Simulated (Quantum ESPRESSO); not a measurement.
Single-point calculation of NbTe₂ (part 1 of 2)

NbTe₂ (P-3m1, 3 atoms in the cell), computed with Kohn-Sham DFT of a periodic cell, PBEsol, GBRV 1.5 PBEsol, no spin polarisation (Quantum ESPRESSO 7.5).

The structure derives from a Materials Project entry.

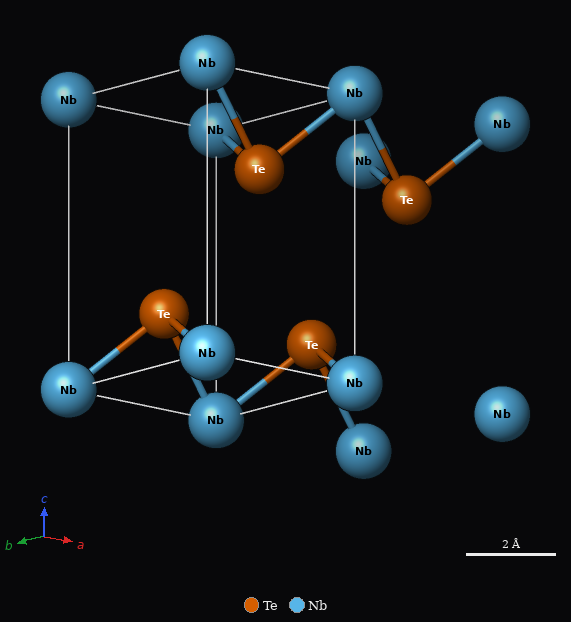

Fig. 1: The structure (ball-and-stick view of the cell of the calculation, repeated 2 × 1 × 1, seen at an oblique angle). An atom can appear more than once, as a periodic image.

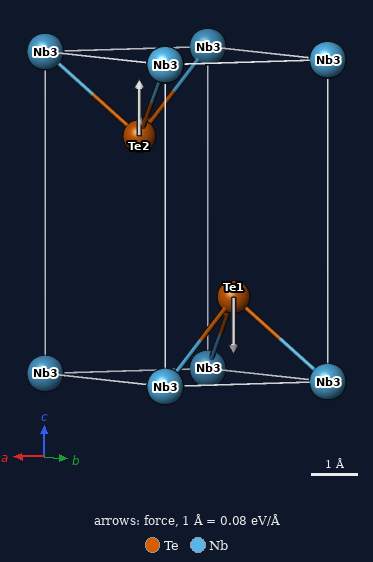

Fig. 2: Forces on the atoms as white arrows (ball-and-stick view of the cell of the calculation, seen at an oblique angle; atoms are numbered from 1 in the order of the input). The largest act on Te1, Te2 (0.10 eV/Å). The geometry is not a stationary point of this energy.

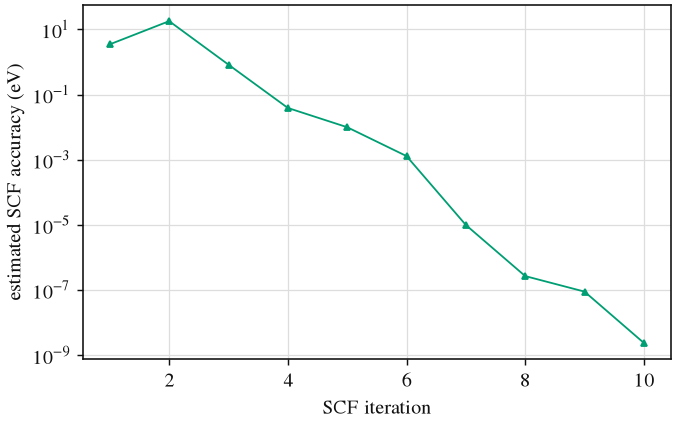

Fig. 3: Convergence of the self-consistent field: estimated SCF accuracy against the iteration. The field takes 10 iterations in all.

These pictures come from the run below.

## Input
```
&CONTROL
  calculation = 'scf'
  prefix = 'pwscf'
  outdir = './tmp'
  pseudo_dir = './pseudo'
  tprnfor = .true.
  tstress = .true.
  disk_io = 'nowf'
/
&SYSTEM
  ibrav = 0
  nat = 3
  ntyp = 2
  ecutwfc = 45
  ecutrho = 360
  nbnd = 19
  occupations = 'smearing'
  smearing = 'fd'
  degauss = 0.00367493
/
&ELECTRONS
  conv_thr = 6d-10
  electron_maxstep = 120
  mixing_beta = 0.5
/
ATOMIC_SPECIES
Te   127.6000 te_pbesol_v1.uspp.F.UPF
Nb    92.9064 nb_pbesol_v1.uspp.F.UPF
CELL_PARAMETERS angstrom
   3.7204640793    0.0000000000    0.0000000000
  -1.8602320396    3.2220164065    0.0000000000
   0.0000000000    0.0000000000    7.1482664684
ATOMIC_POSITIONS crystal
Te     0.3333333333    0.6666666667    0.2543677700
Te     0.6666666667    0.3333333333    0.7456322300
Nb     0.0000000000    0.0000000000    0.0000000000
K_POINTS automatic
8 8 4 0 0 0
```

Launch command:
```bash
OMP_NUM_THREADS=1 mpirun -n 2 pw.x -nk 2 -in pw.in > pw.out
```

## Log
```
This program is part of the open-source Quantum ESPRESSO suite
     for quantum simulation of materials; please cite
         "P. Giannozzi et al., J. Phys.:Condens. Matter 21 395502 (2009);
         "P. Giannozzi et al., J. Phys.:Condens. Matter 29 465901 (2017);
         "P. Giannozzi et al., J. Chem. Phys. 152 154105 (2020);
          URL
     in publications or presentations arising from this work. More details at

     Message from routine setup:
     using ibrav=0 with symmetry is DISCOURAGED, use correct ibrav instead

     K-points division:     npool     =       2
     Subspace diagonalization in iterative solution of the eigenvalue problem:
     a serial algorithm will be used

     G-vector sticks info
     --------------------
     sticks:   dense  smooth     PW     G-vecs:    dense   smooth      PW
     Sum        1237     613    187                66693    23577    3841

     Using Slab Decomposition

     bravais-lattice index     =            0
     lattice parameter (alat)  =       7.0307  a.u.
     unit-cell volume          =     578.2587 (a.u.)^3
     number of atoms/cell      =            3
     number of atomic types    =            2
     number of electrons       =        25.00
     number of Kohn-Sham states=           19
     kinetic-energy cutoff     =      45.0000  Ry
     charge density cutoff     =     360.0000  Ry
     scf convergence threshold =      6.0E-10
     mixing beta               =       0.5000
     number of iterations used =            8  plain     mixing
     Exchange-correlation= SLA  PW   PSX  PSC
                           (   1   4  10   8   0   0   0)

     celldm(1)=   7.030658  celldm(2)=   0.000000  celldm(3)=   0.000000
     celldm(4)=   0.000000  celldm(5)=   0.000000  celldm(6)=   0.000000

     crystal axes: (cart. coord. in units of alat)
               a(1) = (   1.000000   0.000000   0.000000 )
               a(2) = (  -0.500000   0.866025   0.000000 )
               a(3) = (   0.000000   0.000000   1.921337 )

     reciprocal axes: (cart. coord. in units 2 pi/alat)
               b(1) = (  1.000000  0.577350 -0.000000 )
               b(2) = (  0.000000  1.154701  0.000000 )
               b(3) = (  0.000000 -0.000000  0.520471 )

     PseudoPot. # 1 for Te read from file:
     te_pbesol_v1.uspp.F.UPF
     Pseudo is Ultrasoft + core correction, Zval =  6.0
     Generated by new atomic code, or converted to UPF format
     Using radial grid of  891 points,  5 beta functions with:
                l(1) =   0
                l(2) =   0
                l(3) =   1
                l(4) =   1
                l(5) =   2
     Q(r) pseudized with  6 coefficients,  rinner =    1.800   1.800   1.800
                                                       1.800   1.800

     PseudoPot. # 2 for Nb read from file:
     nb_pbesol_v1.uspp.F.UPF
     Pseudo is Ultrasoft + core correction, Zval = 13.0
     Generated by new atomic code, or converted to UPF format
     Using radial grid of  887 points,  6 beta functions with:
                l(1) =   0
                l(2) =   0
                l(3) =   1
                l(4) =   1
                l(5) =   2
                l(6) =   2
     Q(r) pseudized with  6 coefficients,  rinner =    1.000   1.000   1.000
                                                       1.000   1.000

     atomic species   valence    mass     pseudopotential
     Te                6.00   127.60000     Te( 1.00)
     Nb               13.00    92.90640     Nb( 1.00)

     12 Sym. Ops., with inversion, found

   Cartesian axes

     site n.     atom                  positions (alat units)
         1        Te     tau(   1) = (  -0.0000000   0.5773503   0.4887263  )
         2        Te     tau(   2) = (   0.5000000   0.2886751   1.4326110  )
         3        Nb     tau(   3) = (   0.0000000   0.0000000   0.0000000  )

     number of k points=    35  Fermi-Dirac smearing, width (Ry)=  0.0037
                       cart. coord. in units 2pi/alat
        k(    1) = (   0.0000000   0.0000000   0.0000000), wk =   0.0078125
        k(    2) = (   0.0000000   0.0000000   0.1301177), wk =   0.0156250
        k(    3) = (   0.0000000   0.0000000  -0.2602354), wk =   0.0078125
        k(    4) = (   0.0000000   0.1443376   0.0000000), wk =   0.0468750
        k(    5) = (   0.0000000   0.1443376   0.1301177), wk =   0.0468750
        k(    6) = (   0.0000000   0.1443376  -0.2602354), wk =   0.0468750
        k(    7) = (   0.0000000   0.2886751   0.0000000), wk =   0.0468750
        k(    8) = (   0.0000000   0.2886751   0.1301177), wk =   0.0468750
        k(    9) = (   0.0000000   0.2886751  -0.2602354), wk =   0.0468750
        k(   10) = (   0.0000000   0.4330127   0.0000000), wk =   0.0468750
        k(   11) = (   0.0000000   0.4330127   0.1301177), wk =   0.0468750
        k(   12) = (   0.0000000   0.4330127  -0.2602354), wk =   0.0468750
        k(   13) = (   0.0000000  -0.5773503   0.0000000), wk =   0.0234375
        k(   14) = (   0.0000000  -0.5773503   0.1301177), wk =   0.0468750
        k(   15) = (   0.0000000  -0.5773503  -0.2602354), wk =   0.0234375
        k(   16) = (   0.1250000   0.2165064   0.0000000), wk =   0.0468750
        k(   17) = (   0.1250000   0.2165064   0.1301177), wk =   0.0937500
        k(   18) = (   0.1250000   0.2165064  -0.2602354), wk =   0.0468750
        k(   19) = (   0.1250000   0.3608439   0.0000000), wk =   0.0937500
        k(   20) = (   0.1250000   0.3608439   0.1301177), wk =   0.0937500
        k(   21) = (   0.1250000   0.3608439  -0.2602354), wk =   0.0937500
        k(   22) = (   0.1250000   0.5051815   0.0000000), wk =   0.0937500
        k(   23) = (   0.1250000   0.5051815   0.1301177), wk =   0.0937500
        k(   24) = (   0.1250000   0.5051815  -0.2602354), wk =   0.0937500
        k(   25) = (   0.2500000   0.4330127   0.0000000), wk =   0.0468750
        k(   26) = (   0.2500000   0.4330127   0.1301177), wk =   0.0937500
        k(   27) = (   0.2500000   0.4330127  -0.2602354), wk =   0.0468750
        k(   28) = (   0.2500000   0.5773503   0.0000000), wk =   0.0468750
        k(   29) = (   0.2500000   0.5773503   0.1301177), wk =   0.0937500
        k(   30) = (   0.2500000   0.5773503  -0.2602354), wk =   0.0468750
        k(   31) = (   0.0000000   0.1443376  -0.1301177), wk =   0.0468750
        k(   32) = (   0.0000000   0.2886751  -0.1301177), wk =   0.0468750
        k(   33) = (   0.0000000   0.4330127  -0.1301177), wk =   0.0468750
        k(   34) = (  -0.1250000   0.3608439  -0.1301177), wk =   0.0937500
        k(   35) = (  -0.1250000   0.5051815  -0.1301177), wk =   0.0937500

     Dense  grid:    66693 G-vectors     FFT dimensions: (  45,  45,  81)

     Smooth grid:    23577 G-vectors     FFT dimensions: (  32,  32,  60)

     Initial potential from superposition of free atoms

     starting charge      24.9971, renormalised to      25.0000
     Starting wfcs are   21 randomized atomic wfcs

     Self-consistent Calculation

     iteration #  1     ecut=    45.00 Ry     beta= 0.50
     Davidson diagonalization with overlap
     ethr =  1.00E-02,  avg # of iterations =  4.1

     Threshold (ethr) on eigenvalues was too large:
     Diagonalizing with lowered threshold

     Davidson diagonalization with overlap
     ethr =  9.97E-04,  avg # of iterations =  1.0

     total energy              =    -170.78987033 Ry
     estimated scf accuracy    <       0.25523561 Ry

     iteration #  2     ecut=    45.00 Ry     beta= 0.50
     Davidson diagonalization with overlap
     ethr =  1.02E-03,  avg # of iterations =  2.8

     total energy              =    -170.70054181 Ry
     estimated scf accuracy    <       1.30433214 Ry

     iteration #  3     ecut=    45.00 Ry     beta= 0.50
     Davidson diagonalization with overlap
     ethr =  1.02E-03,  avg # of iterations =  2.0

     total energy              =    -170.88174320 Ry
     estimated scf accuracy    <       0.06104779 Ry

     iteration #  4     ecut=    45.00 Ry     beta= 0.50
     Davidson diagonalization with overlap
     ethr =  2.44E-04,  avg # of iterations =  1.1

     total energy              =    -170.88565397 Ry
     estimated scf accuracy    <       0.00283028 Ry

     iteration #  5     ecut=    45.00 Ry     beta= 0.50
     Davidson diagonalization with overlap
     ethr =  1.13E-05,  avg # of iterations =  4.9

     total energy              =    -170.88602176 Ry
     estimated scf accuracy    <       0.00074634 Ry

     iteration #  6     ecut=    45.00 Ry     beta= 0.50
     Davidson diagonalization with overlap
     ethr =  2.99E-06,  avg # of iterations =  2.5

     total energy              =    -170.88615556 Ry
     estimated scf accuracy    <       0.00009391 Ry

     iteration #  7     ecut=    45.00 Ry     beta= 0.50
     Davidson diagonalization with overlap
     ethr =  3.76E-07,  avg # of iterations =  1.2

     total energy              =    -170.88616954 Ry
     estimated scf accuracy    <       0.00000076 Ry

     iteration #  8     ecut=    45.00 Ry     beta= 0.50
     Davidson diagonalization with overlap
     ethr =  3.03E-09,  avg # of iterations =  4.7

     total energy              =    -170.88617035 Ry
     estimated scf accuracy    <       0.00000002 Ry

     iteration #  9     ecut=    45.00 Ry     beta= 0.50
     Davidson diagonalization with overlap
     ethr =  8.12E-11,  avg # of iterations =  3.5

     total energy              =    -170.88617036 Ry
     estimated scf accuracy    <          6.6E-09 Ry

     iteration # 10     ecut=    45.00 Ry     beta= 0.50
     Davidson diagonalization with overlap
     ethr =  2.63E-11,  avg # of iterations =  1.4

     End of self-consistent calculation

          k = 0.0000 0.0000 0.0000 (  2999 PWs)   bands (ev):
```

Time and hardware: the PBEsol single point behind this (3 atoms in its input) needed 22 s of wall time on 2 MPI ranks of Arm Neoverse V1. The host was shared with other jobs, which can slow a run.
